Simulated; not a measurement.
System: ZnO, space group P6_3mc (No. 186).

Structure:
```
CELL_PARAMETERS angstrom
3.23520 0.00000 0.00000
-1.61760 2.80177 0.00000
0.00000 0.00000 5.21142
ATOMIC_POSITIONS crystal
Zn 0.33333 0.66667 0.00124
Zn 0.66667 0.33333 0.50124
O 0.33333 0.66667 0.38086
O 0.66667 0.33333 0.88086
```

Calculation: one atom of a crystal moved along a line, all else fixed, by plane-wave density functional theory with PAW datasets, free energies less that of the undisturbed cell, pressure positive in compression; scalar-relativistic. Level: r2SCAN, no spin polarisation.

| setting | value |
| --- | --- |
| wave cutoff | 500 eV |
| k mesh | 12×12×6 |
| occupations | Gaussian |
| smearing width | 0.05 eV |
| k shift | (0, 0, 0) (mesh steps) |
| start | relaxed |
| moved atom | 3 |
| direction | (0, 1, 0) (Cartesian unit vector) |

Predict the energy change, force along the direction (sum over moved atoms), pressure and gap on the k mesh against displacement. The displacement takes the values −0.20, −0.10, 0.00, 0.05, 0.15 Å.

The energy rises on both sides of the starting structure, which is therefore the lowest of these points. The energy change is 0.1272 eV/cell at displacement −0.20 Å and 0.1189 eV/cell at 0.15 Å; the lowest computed point is at displacement 0.00 Å (0.0000 eV/cell), and no other minimum shows. The force along the direction (sum over moved atoms) falls from 1.10 eV/Å at displacement −0.20 Å to −1.77 eV/Å at 0.15 Å, and changes sign near 0.00 Å. The pressure goes from 1.369 GPa at displacement −0.20 Å to 1.211 GPa at 0.15 Å, not monotonically, with a low of −0.001 GPa at 0.00 Å.

| displacement (Å) | energy change (eV/cell) | force along the direction (sum over moved atoms) (eV/Å) | pressure (GPa) | gap on the k mesh (eV) |
| --- | --- | --- | --- | --- |
| −0.20 | 0.1272 | 1.10 | 1.369 | 1.253 |
| −0.10 | 0.0365 | 0.68 | 0.392 | 1.233 |
| 0.00 | 0.0000 | 0.00 | −0.001 | 1.238 |
| 0.05 | 0.0113 | −0.47 | 0.118 | 1.233 |
| 0.15 | 0.1189 | −1.77 | 1.211 | 1.243 |

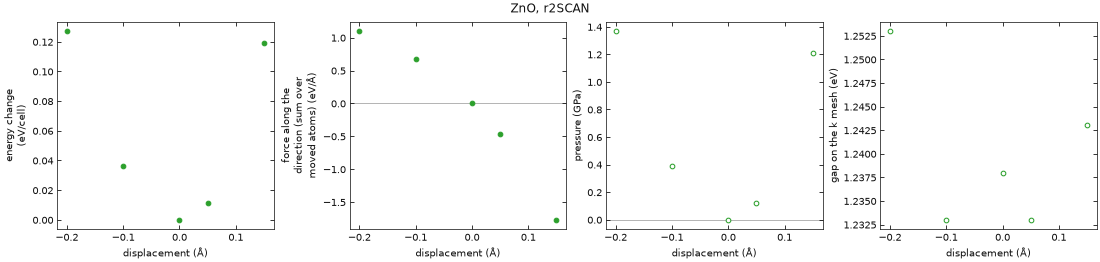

Time and hardware: 5 of the runs behind this (r2SCAN single point; inputs of 4 atoms) took 20 s to 2.2 min of wall time each (median 2.1 min), on 1 to 2 threads of Arm Neoverse N1 or Intel Xeon at 2.5 GHz (Skylake/Cascade Lake). Launch command of the longest: `dft run input.yaml --threads 1 --pin off --max-ram 2560MiB --backend cpu --events-out ev --progress --plain --runs-dir out`. The hosts were shared, and the program was a development build.
